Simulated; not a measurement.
**Hf₂N: a changed input and its effect**

System: Hf₂N (P4₂/mnm, 6 atoms in the cell).
Method of run 1: DFT PBEsol, scalar-relativistic, plane waves, PAW, PAW set soft_1, no spin polarisation.

The structure derives from a Materials Project entry. Text and figures count atoms from 1; the logs count them from 0 in places.

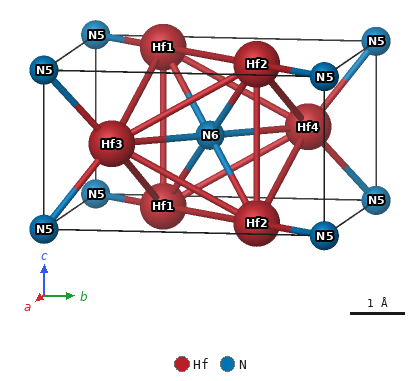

Fig. 1: The input geometry (ball-and-stick view of the cell of the calculation, seen slightly off an axis; atoms are numbered from 1 in the order of the input).

### Input, run 1
```yaml
crystal:
  lattice:
    - [5.3652393017, 0.0, 0.0]
    - [0.0, 5.3652393017, 0.0]
    - [0.0, 0.0, 3.0179471072]
  atoms:
    - { symbol: Hf, position: [0.2954631013, 0.2954631013, 0.0] }
    - { symbol: Hf, position: [0.7045368987, 0.7045368987, 0.0] }
    - { symbol: Hf, position: [0.7954631013, 0.2045368987, 0.5] }
    - { symbol: Hf, position: [0.2045368987, 0.7954631013, 0.5] }
    - { symbol: "N", position: [0.0, 0.0, 0.0] }
    - { symbol: "N", position: [0.5, 0.5, 0.5] }
basis:
  ecutwfc: 520.0
kpoints:
  mp_grid: { grid: [8, 8, 14] }
hamiltonian:
  xc: pbesol
  pseudopotentials: { kind: paw, paw: { folder: soft_1 } }
scf:
  occupations: { method: gaussian, width: 0.15 }
output:
  forces: true
  stress: true
  eigenvalues: true
```

Launched with:
```bash
dft run input.yaml --threads 4 --pin off --max-ram 8192MiB --backend cpu --events-out ev --progress --plain --runs-dir out
```

Hardware: 4 threads of Arm Neoverse V2, 24 GiB of memory available, shared host.

### Output, shortened to warnings, some set-up lines, iterations and results (run 1)
```
Warning: [file] the record states the generating functional pbe (its physics header spells it `PBE`), which answers neither for hamiltonian.xc's functional nor for the pbesol family's — results may be inconsistent (PPs are generated against a specific XC)
Warning: [file] the record states the generating functional pbe (its physics header spells it `PBE`), which answers neither for hamiltonian.xc's functional nor for the pbesol family's — results may be inconsistent (PPs are generated against a specific XC)
Basis set: ecut = 520 eV, 2315 PW (Γ), exchange–correlation on 80×80×48 points (8 copies of the dense FFT grid, shifted against one another)
Symmetry: 16 space group operations
k-points: 120 of 896
Initial density: superposition of atomic densities (chi_scale 0.1, normalization cell, long waves kept (reshape's long-wave potential 0.00 eV rms))
[...]
SCF iter   1: F=—  HF=-63159.806913 eV  |F-HF|=—  |Δ(HF+E_count)|=         —  Δρ=4.01e-2  dr2=7.62e-1  ethr=3.10e-3  ⟨swp⟩=5.3  Hψ=25489  notcnv=0  defer=62
SCF iter   2: F=—  HF=-63159.753236 eV  |F-HF|=—  |Δ(HF+E_count)|=   5.37e-2  Δρ=2.19e-2  dr2=2.83e-1  ethr=6.68e-4  ⟨swp⟩=1.9  Hψ=10485  notcnv=0  defer=376
SCF iter   3: F=—  HF=-63159.769003 eV  |F-HF|=—  |Δ(HF+E_count)|=   1.58e-2  Δρ=7.23e-3  dr2=6.11e-2  ethr=2.48e-4  ⟨swp⟩=2.0  Hψ=13242  notcnv=0  defer=376
SCF iter   4: F=—  HF=-63159.714274 eV  |F-HF|=—  |Δ(HF+E_count)|=   5.47e-2  Δρ=3.78e-3  dr2=1.68e-2  ethr=5.36e-5  ⟨swp⟩=2.0  Hψ=14542  notcnv=0  defer=376
SCF iter   5: F=—  HF=-63159.710331 eV  |F-HF|=—  |Δ(HF+E_count)|=   3.94e-3  Δρ=1.65e-3  dr2=2.51e-3  ethr=1.47e-5  ⟨swp⟩=2.0  Hψ=8603  notcnv=0  defer=376
SCF iter   6: F=—  HF=-63159.709330 eV  |F-HF|=—  |Δ(HF+E_count)|=   1.00e-3  Δρ=4.45e-4  dr2=2.72e-4  ethr=2.20e-6  ⟨swp⟩=2.0  Hψ=13015  notcnv=0  defer=415
SCF iter   7: F=—  HF=-63159.709223 eV  |F-HF|=—  |Δ(HF+E_count)|=   1.07e-4  Δρ=1.49e-4  dr2=2.06e-5  ethr=2.39e-7  ⟨swp⟩=2.0  Hψ=14670  notcnv=0  defer=438
SCF iter   8: F=—  HF=-63159.709280 eV  |F-HF|=—  |Δ(HF+E_count)|=   5.67e-5  Δρ=3.98e-5  dr2=1.43e-6  ethr=1.81e-8  ⟨swp⟩=2.1  Hψ=14351  notcnv=0  defer=564
SCF iter   9: F=—  HF=-63159.709280 eV  |F-HF|=—  |Δ(HF+E_count)|=   2.22e-7  Δρ=7.93e-6  dr2=3.97e-8  ethr=8.77e-11  ⟨swp⟩=10.1  Hψ=44162  notcnv=0
SCF iter  10: F=-63159.709279 eV  HF=-63159.709280 eV  |F-HF|=9.09e-9  |Δ(HF+E_count)|=   6.74e-8  Δρ=4.07e-6  dr2=6.22e-9  ethr=3.48e-11  ⟨swp⟩=4.3  Hψ=30067  notcnv=0
SCF 1 converged in 10 iterations: F = -63159.709279 eV  dr2 = 6.22e-9
SCF converged after 10 iterations
Free energy (F): -63159.709279 eV
Harris-Foulkes:  -63159.709280 eV  (|F-HF|=9.09e-9)
Internal energy: -63159.683684 eV  (E = F + TS)
E sigma→0 (E₀):  -63159.696482 eV
Entropy (-TS):   -0.025596 eV (-4.266 meV/atom)
Fermi energy:    20.299082 eV
--- Per-component energies (eV) ---
  E_band       = 322.674450
  E_kinetic    = 1909.304653
  E_local      = -24390.510715  (includes V_loc(G=0)·N_el)
  E_nonlocal   = 338.683408
  E_hartree    = 11971.743280
  E_xc         = -1182.647441
  E_vxc        = -1177.286556  (∫ρ·V_xc dr)
  E_paw        = -30557.696394  (= ΣΔE_a)
  E_vpaw       = -300.999712  (= ΣTr[D̂ρ^β])
  E_aug_tail   = 0.000237  (compensation charges beyond the density's cutoff)
  E_ewald      = -21253.621133
  E_core_change = 5.060422  (= ΣΔE_core)
  E_smearing   = -0.025596  (= −TS)
  E_closure    = 0.000000  (closes the sum)
  Σ components = -63159.709279   (vs F -63159.709279, Δ=0.00e0)
--- Forces (eV/Å), atoms counted from 1 ---
  atom   1  Hf    -0.06752926    -0.06752926     0.00000000
  atom   2  Hf     0.06752926     0.06752926     0.00000000
  atom   3  Hf    -0.06752926     0.06752926     0.00000000
  atom   4  Hf     0.06752926    -0.06752926     0.00000000
  atom   5  N      0.00000000     0.00000000     0.00000000
  atom   6  N      0.00000000    -0.00000000     0.00000000
  max |Σ_I F_I| component: 4.16e-17 eV/Å
--- Stress (GPa, compression-positive) ---
        1.202401       0.000000       0.000000
        0.000000       1.202401       0.000000
        0.000000       0.000000      29.576947
  P = ⅓ Tr σ = 10.6606 GPa (106.606 kbar)
```

The input of run 2 differs as follows (lines with − go, lines with + come):
```diff
-    - [5.3652393017, 0.0, 0.0]
-    - [0.0, 5.3652393017, 0.0]
-    - [0.0, 0.0, 3.0179471072]
+    - [5.104305226, 0.0, 0.0]
+    - [0.0, 5.104305226, 0.0]
+    - [0.0, 0.0, 3.1952950715]
```

Predict how the results change.

With the same functional and potentials, run 2 lies 7.0 meV per atom lower. The pressure goes from 10.66 to 20.30 GPa. The largest force goes from 0.096 to 0.146 eV/Å. The volume per atom goes from 14.48 to 13.88 Å³. The SCF takes 9 iterations against 10. The plane waves at Γ go from 2315 to 2231.

### Output, shortened to warnings, some set-up lines, iterations and results (run 2)
```
Warning: [file] the record states the generating functional pbe (its physics header spells it `PBE`), which answers neither for hamiltonian.xc's functional nor for the pbesol family's — results may be inconsistent (PPs are generated against a specific XC)
Warning: [file] the record states the generating functional pbe (its physics header spells it `PBE`), which answers neither for hamiltonian.xc's functional nor for the pbesol family's — results may be inconsistent (PPs are generated against a specific XC)
Basis set: ecut = 520 eV, 2231 PW (Γ), exchange–correlation on 80×80×48 points (8 copies of the dense FFT grid, shifted against one another)
Symmetry: 16 space group operations
k-points: 120 of 896
Initial density: superposition of atomic densities (chi_scale 0.1, normalization cell, long waves kept (reshape's long-wave potential 0.00 eV rms))
[...]
SCF iter   1: F=—  HF=-63159.804094 eV  |F-HF|=—  |Δ(HF+E_count)|=         —  Δρ=3.89e-2  dr2=6.14e-1  ethr=3.10e-3  ⟨swp⟩=5.3  Hψ=25945  notcnv=0  defer=86
SCF iter   2: F=—  HF=-63159.779048 eV  |F-HF|=—  |Δ(HF+E_count)|=   2.50e-2  Δρ=2.20e-2  dr2=2.47e-1  ethr=5.38e-4  ⟨swp⟩=2.9  Hψ=16755  notcnv=0  defer=301
SCF iter   3: F=—  HF=-63159.794016 eV  |F-HF|=—  |Δ(HF+E_count)|=   1.50e-2  Δρ=6.34e-3  dr2=4.42e-2  ethr=2.17e-4  ⟨swp⟩=2.0  Hψ=12641  notcnv=0  defer=301
SCF iter   4: F=—  HF=-63159.754443 eV  |F-HF|=—  |Δ(HF+E_count)|=   3.96e-2  Δρ=3.56e-3  dr2=1.01e-2  ethr=3.87e-5  ⟨swp⟩=2.0  Hψ=14600  notcnv=0  defer=301
SCF iter   5: F=—  HF=-63159.751877 eV  |F-HF|=—  |Δ(HF+E_count)|=   2.57e-3  Δρ=1.21e-3  dr2=9.58e-4  ethr=8.85e-6  ⟨swp⟩=2.0  Hψ=8751  notcnv=0  defer=301
SCF iter   6: F=—  HF=-63159.751544 eV  |F-HF|=—  |Δ(HF+E_count)|=   3.33e-4  Δρ=3.18e-4  dr2=1.32e-4  ethr=8.41e-7  ⟨swp⟩=2.0  Hψ=12976  notcnv=0  defer=360
SCF iter   7: F=—  HF=-63159.751531 eV  |F-HF|=—  |Δ(HF+E_count)|=   1.31e-5  Δρ=9.06e-5  dr2=7.63e-6  ethr=1.16e-7  ⟨swp⟩=2.0  Hψ=14553  notcnv=0  defer=360
SCF iter   8: F=—  HF=-63159.751538 eV  |F-HF|=—  |Δ(HF+E_count)|=   7.38e-6  Δρ=2.36e-5  dr2=3.72e-7  ethr=6.69e-9  ⟨swp⟩=2.0  Hψ=14131  notcnv=0  defer=535
SCF iter   9: F=-63159.751538 eV  HF=-63159.751538 eV  |F-HF|=4.22e-8  |Δ(HF+E_count)|=   3.06e-8  Δρ=6.45e-6  dr2=2.23e-8  ethr=8.77e-11  ⟨swp⟩=10.8  Hψ=44943  notcnv=0
SCF 1 converged in 9 iterations: F = -63159.751538 eV  dr2 = 2.23e-8
SCF converged after 9 iterations
Free energy (F): -63159.751538 eV
Harris-Foulkes:  -63159.751538 eV  (|F-HF|=4.22e-8)
Internal energy: -63159.724055 eV  (E = F + TS)
E sigma→0 (E₀):  -63159.737797 eV
Entropy (-TS):   -0.027483 eV (-4.581 meV/atom)
Fermi energy:    21.257513 eV
--- Per-component energies (eV) ---
  E_band       = 438.813229
  E_kinetic    = 1919.093632
  E_local      = -23838.031573  (includes V_loc(G=0)·N_el)
  E_nonlocal   = 339.841284
  E_hartree    = 11753.039857
  E_xc         = -1186.004290
  E_vxc        = -1181.689093  (∫ρ·V_xc dr)
  E_paw        = -30560.371845  (= ΣΔE_a)
  E_vpaw       = -306.469924  (= ΣTr[D̂ρ^β])
  E_aug_tail   = 0.000208  (compensation charges beyond the density's cutoff)
  E_ewald      = -21592.351750
  E_core_change = 5.060422  (= ΣΔE_core)
  E_smearing   = -0.027483  (= −TS)
  E_closure    = 0.000000  (closes the sum)
  Σ components = -63159.751538   (vs F -63159.751538, Δ=0.00e0)
--- Forces (eV/Å), atoms counted from 1 ---
  atom   1  Hf    -0.10307579    -0.10307579     0.00000000
  atom   2  Hf     0.10307579     0.10307579     0.00000000
  atom   3  Hf    -0.10307579     0.10307579     0.00000000
  atom   4  Hf     0.10307579    -0.10307579     0.00000000
  atom   5  N      0.00000000     0.00000000     0.00000000
  atom   6  N      0.00000000     0.00000000     0.00000000
  max |Σ_I F_I| component: 9.71e-17 eV/Å
--- Stress (GPa, compression-positive) ---
       23.067599       0.000000       0.000000
        0.000000      23.067599       0.000000
        0.000000       0.000000      14.751413
  P = ⅓ Tr σ = 20.2955 GPa (202.955 kbar)
```

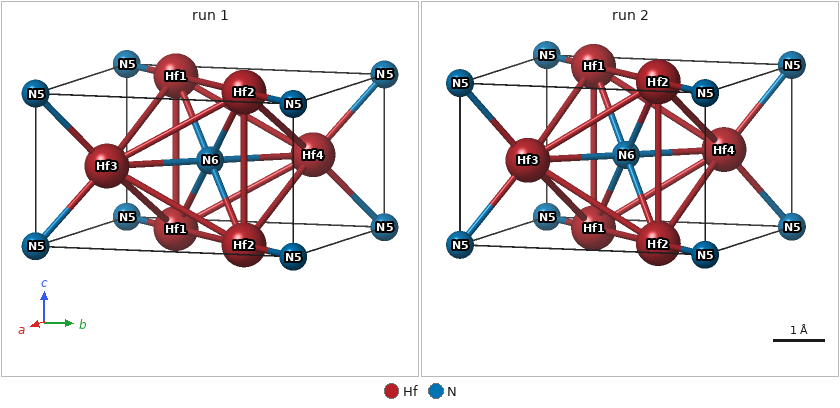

Fig. 2: The two input geometries at one scale (ball-and-stick view of the cell of the calculation, seen slightly off an axis). No atom moves by more than 0.005 Å relative to the cell. The volume changes by −4.2 %, with a = b 5.365 → 5.104 Å (−4.9 %), c 3.018 → 3.195 Å (+5.9 %). Among the contacts that change: Hf1–Hf1 3.018 → 3.195 Å, Hf1–Hf2 3.104 → 2.953 Å, Hf1–N5 2.242 → 2.133 Å, Hf1–Hf3 3.116 → 3.047 Å.

### The two runs side by side

```csv
quantity,run 1,run 2
outcome,converged,converged
free energy per atom (eV),−10526.6182,−10526.6253
"energy per atom, smearing taken to zero (eV)",−10526.6161,−10526.6230
gap on the mesh (eV),0.00,0.00
pressure (GPa),10.66,20.30
volume per atom (Å³),14.48,13.88
largest force (eV/Å),0.096,0.146
SCF iterations,10,9
irreducible k-points,120,120
plane waves at Γ,2315,2231
wall time (shared host),14 s,13 s
```

For both runs: Warnings: the PAW datasets were made with another functional. Spin–orbit coupling is left out, which matters for Hf. For run 2: The cell is under a pressure of 20 GPa at this level, so it is not at its volume of zero pressure.
